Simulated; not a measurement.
## Single-point calculation of HfS$_{2}$ (part 2 of 2)

HfS$_{2}$ (P-3m1, 48 atoms in the cell); DFT PBE+D3(BJ), scalar-relativistic, plane waves, PAW, no spin polarisation; cutoff 420 eV, 2×2×2 k-mesh, Gaussian smearing of 0.01 eV. The structure derives from a Materials Project entry. It belongs to a series of runs on one base structure; here: the perfect crystal in a cell of 48 atoms.

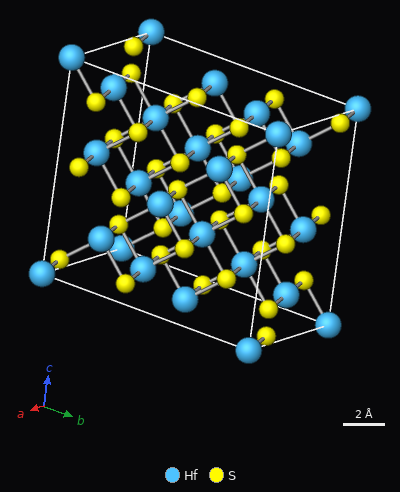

*The structure (ball-and-stick view of the cell of the calculation, seen slightly off an axis). An atom can appear more than once, as a periodic image.*

Output, continued
```
  k-point 0: bands = ["-52.4560", "-52.4560", "-52.4560", "-52.4560", "-52.4521", "-52.4521", "-52.4521", "-52.4521", "-52.4513", "-52.4513", ... 155 levels left out ..., "-2.3816", "-2.3816", "-2.3816", "-2.3815", "-2.3815", "-2.3815", "-2.3815", "-2.3795", "-2.3795", "-2.3795", "-2.3795", "-2.3778", "-2.3778", "-2.3775", "-2.3775", "-2.2985", "-2.2985", "-2.2512", "-2.2512", "-2.2187", "-2.2187", "-2.1521", "-2.1521", "-2.1504", "-2.1504", "-2.1244", "-2.1244", "-2.0265", "-2.0265",
      "-1.9920", "-1.9920", "-1.9235", "-1.9235", "-1.9116", "-1.9116", "-1.8418", "-1.8418", "-1.8268", "-1.8268", "-1.8109", "-1.8109", "-1.7739", "-1.7739", "4.9438", "4.9438", "4.9756", "4.9756", "5.0469", "5.0469", "5.0863", "5.0863", "5.2245", "5.2245", "5.3053", "5.3053", "5.3612", "5.3612", "5.3898", "5.3898", "5.7972", "5.7972", "5.8353", "5.8353", "5.8895", "5.8895", "5.9575", "5.9575", "5.9840", "5.9840",
      "5.9921", "5.9921", "6.4124", "6.4124", "6.4643", "6.4643", "6.7393", "6.7393", "6.7587", "6.7587", "6.8717", "6.8717", "6.8720", "6.8720", "6.8952", "6.8952", "6.9208", "6.9208", "6.9316", "6.9316", "6.9476", "6.9476", "7.0117", "7.0117", "7.1217", "7.1217", "7.1393", "7.1393", "7.1942", "7.1942", "7.2334", "7.2334", "7.2710", "7.2710", "7.3914", "7.3914", "7.4605", "7.4605", "7.5838", "7.5838",
      "7.8076", "7.8076", "7.8156", "7.8156", "7.9389", "7.9389", "7.9507", "7.9507", "7.9602", "7.9602", "8.0281", "8.0281", "8.0884", "8.0884", "8.0898", "8.0898", "8.2689", "8.2689", "8.5929", "8.5929", "8.6416", "8.6416", "8.7832", "8.7832", "8.8480", "8.8480", "8.9793", "8.9793", "9.0876", "9.0876", "10.8908", "10.8908", "11.0264", "11.0264", "11.2004", "11.2004", "11.4082", "11.4082", "11.5401", "11.5401",
      "11.5430", "11.5430", "11.5858", "11.5858", "11.6693", "11.6693", "12.0038", "12.0038", "12.0282", "12.0282", "12.7822", "12.7822", "12.8448", "12.8448", "12.9344", "12.9344", "12.9454", "12.9454", "13.0500", "13.0500", "13.1133", "13.1133", "13.1177", "13.1177", "13.2057", "13.2057", "13.4607", "13.4607", "13.4827", "13.4827", "13.5721", "13.5721", "13.6578", "13.6578", "13.6986", "13.6986", "13.7452", "13.7452", "14.4530", "14.4530",
      "14.5273", "14.5273", "14.7682", "14.7682", "14.7947", "14.7947", "14.8356", "14.8356", "14.9997", "14.9997", "15.0257"]
  k-point 1: bands = ["-52.4578", "-52.4549", "-52.4549", "-52.4542", "-52.4542", "-52.4524", "-52.4524", "-52.4524", "-52.4524", "-52.4506", ... 155 levels left out ..., "-2.3841", "-2.3841", "-2.3841", "-2.3841", "-2.3812", "-2.3812", "-2.3811", "-2.3800", "-2.3800", "-2.3797", "-2.3797", "-2.3792", "-2.3792", "-2.3792", "-2.3756", "-2.3576", "-2.3576", "-2.3452", "-2.3343", "-2.2736", "-2.2736", "-2.2165", "-2.2165", "-2.0626", "-2.0626", "-2.0332", "-2.0332", "-2.0322", "-2.0322",
      "-1.9909", "-1.9407", "-1.9407", "-1.9392", "-1.9392", "-1.9137", "-1.9137", "-1.9092", "-1.8812", "-1.8352", "-1.8352", "-1.7003", "-1.7003", "-1.7003", "4.5314", "4.5314", "4.5314", "5.1010", "5.2228", "5.2228", "5.3088", "5.3239", "5.3239", "5.3589", "5.3589", "5.4467", "5.4467", "5.6672", "5.6672", "5.6716", "5.7882", "5.7882", "5.8470", "5.8470", "5.8577", "5.8577", "5.8644", "5.8644", "6.1100", "6.1232",
      "6.1232", "6.1232", "6.2829", "6.2829", "6.3194", "6.3581", "6.3581", "6.6359", "6.6359", "6.7758", "6.7758", "6.7788", "6.7789", "6.8358", "6.8358", "6.8923", "6.8969", "6.8969", "6.9399", "6.9399", "6.9399", "6.9458", "7.0232", "7.0232", "7.0814", "7.0814", "7.0814", "7.0819", "7.0946", "7.1425", "7.1425", "7.2848", "7.2848", "7.2943", "7.2943", "7.4092", "7.4092", "7.4412", "7.4412", "7.4769",
      "7.4769", "7.6897", "7.6897", "7.8362", "7.8362", "7.9257", "7.9257", "8.1153", "8.1153", "8.1154", "8.1415", "8.1415", "8.3135", "8.3135", "8.3464", "8.3464", "8.3474", "8.3474", "8.3474", "8.3567", "8.5841", "8.6231", "8.6757", "8.8243", "8.8243", "9.0034", "9.0034", "9.1807", "9.3912", "9.3912", "10.6188", "10.6189", "10.6189", "11.0206", "11.0679", "11.3172", "11.3172", "11.4817", "11.4819", "11.5477",
      "11.5477", "11.7627", "11.7627", "11.9249", "11.9249", "12.0036", "12.0036", "12.0042", "12.0042", "12.2825", "12.4166", "12.4166", "12.5321", "12.5321", "12.7319", "12.7319", "12.7695", "12.7863", "12.9428", "13.0399", "13.0399", "13.2088", "13.2088", "13.2544", "13.2544", "13.3576", "13.6297", "13.6297", "13.6298", "13.6457", "13.6457", "13.6692", "13.6692", "13.7027", "13.7027", "13.7284", "13.7287", "13.7287", "14.5555", "14.5555",
      "14.5920", "14.6363", "14.6363", "14.8236", "14.8341", "14.8341", "14.8694", "14.8694", "14.8735", "14.8735", "14.9907"]
  k-point 2: bands = ["-52.4567", "-52.4567", "-52.4542", "-52.4542", "-52.4542", "-52.4542", "-52.4516", "-52.4516", "-52.4506", "-52.4506", ... 155 levels left out ..., "-2.3842", "-2.3832", "-2.3832", "-2.3800", "-2.3800", "-2.3800", "-2.3800", "-2.3799", "-2.3799", "-2.3799", "-2.3799", "-2.3791", "-2.3791", "-2.3499", "-2.3499", "-2.3221", "-2.3221", "-2.2966", "-2.2796", "-2.2558", "-2.2558", "-2.1973", "-2.1973", "-2.0826", "-2.0826", "-2.0815", "-2.0815", "-2.0726", "-2.0341",
      "-2.0341", "-1.9657", "-1.9657", "-1.9214", "-1.9214", "-1.8690", "-1.8575", "-1.8351", "-1.8351", "-1.8324", "-1.8324", "-1.7443", "-1.7443", "-1.7316", "4.7670", "4.7670", "4.8149", "4.8840", "4.8840", "4.8976", "5.0945", "5.2755", "5.2755", "5.3736", "5.3736", "5.4046", "5.4046", "5.5904", "5.5904", "5.6109", "5.6109", "5.7546", "5.7961", "5.7961", "6.0377", "6.0377", "6.0525", "6.1008", "6.1008", "6.1778",
      "6.2783", "6.2783", "6.3011", "6.3011", "6.3393", "6.4544", "6.4544", "6.5579", "6.5892", "6.7974", "6.7974", "6.8084", "6.8084", "6.8455", "6.8620", "6.8620", "6.8886", "6.8957", "6.8957", "6.9147", "6.9147", "6.9194", "6.9930", "6.9930", "7.0249", "7.0249", "7.0570", "7.0570", "7.0816", "7.1221", "7.1221", "7.2419", "7.2419", "7.2877", "7.2877", "7.3582", "7.3634", "7.3634", "7.5077", "7.5077",
      "7.6441", "7.6441", "7.8454", "7.8454", "7.8643", "7.8643", "8.0529", "8.1443", "8.1443", "8.1722", "8.1722", "8.1901", "8.2080", "8.3925", "8.4199", "8.4564", "8.4596", "8.4596", "8.4810", "8.4810", "8.5057", "8.5057", "8.5460", "8.6232", "8.6232", "8.9340", "9.0137", "9.0137", "9.0631", "9.5928", "10.6570", "10.7745", "11.0267", "11.0267", "11.0877", "11.0877", "11.0938", "11.0938", "11.3340", "11.3340",
      "11.4211", "11.4707", "11.9752", "11.9853", "11.9853", "12.0002", "12.0534", "12.0534", "12.2442", "12.2442", "12.3416", "12.7364", "12.7364", "12.8184", "12.8184", "12.8188", "12.8188", "12.8550", "12.9507", "12.9507", "13.2064", "13.2064", "13.2513", "13.2513", "13.3176", "13.3176", "13.3313", "13.4033", "13.5058", "13.5864", "13.5951", "13.5951", "13.6513", "13.6513", "13.6728", "13.6728", "13.6764", "13.6764", "14.4990", "14.5884",
      "14.5884", "14.6163", "14.7366", "14.7366", "14.8321", "14.9513", "14.9513", "15.0008", "15.0008", "15.0648", "15.0648"]
  k-point 3: bands = ["-52.4570", "-52.4570", "-52.4537", "-52.4537", "-52.4537", "-52.4537", "-52.4525", "-52.4525", "-52.4511", "-52.4511", ... 155 levels left out ..., "-2.3867", "-2.3841", "-2.3841", "-2.3817", "-2.3817", "-2.3817", "-2.3817", "-2.3798", "-2.3797", "-2.3793", "-2.3793", "-2.3783", "-2.3783", "-2.3308", "-2.3308", "-2.2988", "-2.2988", "-2.2843", "-2.2843", "-2.2710", "-2.2677", "-2.2601", "-2.2601", "-2.2047", "-2.1746", "-2.1089", "-2.0977", "-2.0977", "-2.0705",
      "-1.9699", "-1.9391", "-1.9079", "-1.9034", "-1.8774", "-1.8596", "-1.8596", "-1.8472", "-1.8472", "-1.7934", "-1.7820", "-1.7820", "-1.7213", "-1.6878", "4.6656", "4.7576", "4.7578", "4.7606", "4.7606", "4.9261", "4.9261", "5.3599", "5.5330", "5.5495", "5.5726", "5.5726", "5.5928", "5.5928", "5.6503", "5.7030", "5.7797", "5.7797", "5.8458", "5.8490", "5.9418", "5.9418", "5.9449", "6.0148", "6.0240", "6.0438",
      "6.1490", "6.2259", "6.2688", "6.2688", "6.2786", "6.3215", "6.3979", "6.3979", "6.5468", "6.5468", "6.6004", "6.7154", "6.7154", "6.8209", "6.8656", "6.8845", "6.8845", "6.9022", "6.9695", "6.9695", "7.0098", "7.0471", "7.0624", "7.0673", "7.0673", "7.0687", "7.1127", "7.1127", "7.1433", "7.1600", "7.2584", "7.3087", "7.3155", "7.3155", "7.4360", "7.5173", "7.5173", "7.5255", "7.5310", "7.6094",
      "7.6899", "7.7207", "7.7207", "7.8854", "7.8854", "7.8963", "7.9026", "7.9485", "7.9485", "7.9802", "7.9802", "7.9824", "7.9824", "8.1096", "8.2562", "8.2562", "8.4795", "8.5623", "8.5623", "8.5745", "8.5890", "8.6583", "8.6583", "8.6654", "8.7060", "8.9633", "8.9822", "8.9822", "9.1061", "9.6225", "10.7674", "10.7674", "10.9238", "10.9238", "11.0351", "11.3189", "11.5653", "11.5653", "11.6087", "11.6174",
      "11.6174", "11.6807", "11.7006", "11.7031", "11.7055", "11.9688", "11.9759", "12.1407", "12.2066", "12.2066", "12.2858", "12.3077", "12.3077", "12.3080", "12.4190", "12.6548", "12.7732", "13.0604", "13.1633", "13.3067", "13.3135", "13.3135", "13.3148", "13.3148", "13.3705", "13.3705", "13.4706", "13.4758", "13.4770", "13.5544", "13.6144", "13.6144", "13.6463", "13.6657", "13.6657", "13.7008", "13.7332", "13.7332", "14.4368", "14.5316",
      "14.5316", "14.5373", "14.6854", "14.6854", "14.7390", "14.7427", "14.7451", "14.7577", "14.7577", "15.0230", "15.0397"]
```

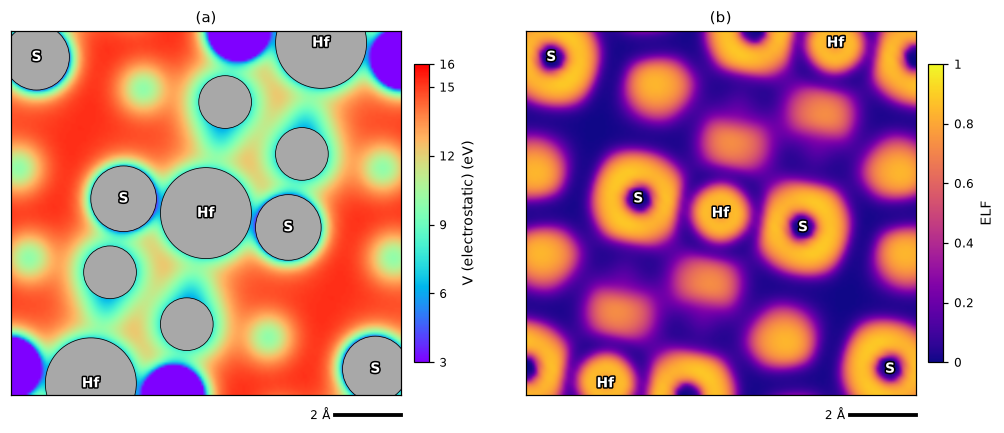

*(a) electrostatic potential (local pseudopotential plus Hartree) felt by an electron; (b) ELF on the (010) plane of the calculation cell. Grey discs, where drawn, cover atomic cores.*

The section cuts through Hf and S sites. Hf–S (2.54 Å): the ELF is about 0.40 at the midpoint. The strong features right at Hf lie inside the PAW spheres (semicore, d or f shells) and say nothing about bonding. Outside the cores the potential energy rises away from the atoms and is highest about 2.5 Å from the nearest atoms; outside the discs it spans about 11 eV, and its zero is arbitrary. The plotted fields are those of the smooth pseudo-waves, so they aren't physical inside the PAW spheres.

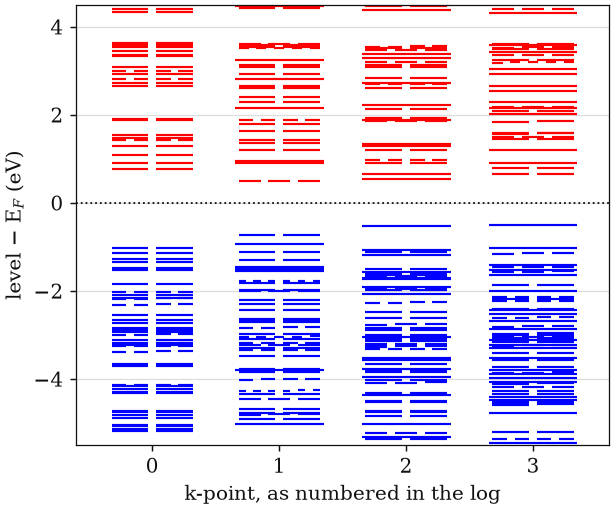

*Kohn–Sham levels near the Fermi level (dotted) at the few k-points that the log prints; levels within 0.02 eV of each other stand side by side.*

Among these points the highest filled and lowest empty levels are 1.00 eV apart, which is the gap on the mesh.

Summary

- outcome: converged
- space group (tolerance 0.01 Å): P-3m1 (164)
- electrons treated: 608
- free energy: −280498.6135 eV
- Fermi energy: 10.121 eV
- gap on the k-point mesh: 1.00 eV
- pressure: 0.00 GPa
- largest force (length of the vector): 0.001 eV/Å
- wall time: 1.9 min (CPU time 6.8 min)
- peak memory: 6 GiB

Spin–orbit coupling is left out, which matters for Hf.
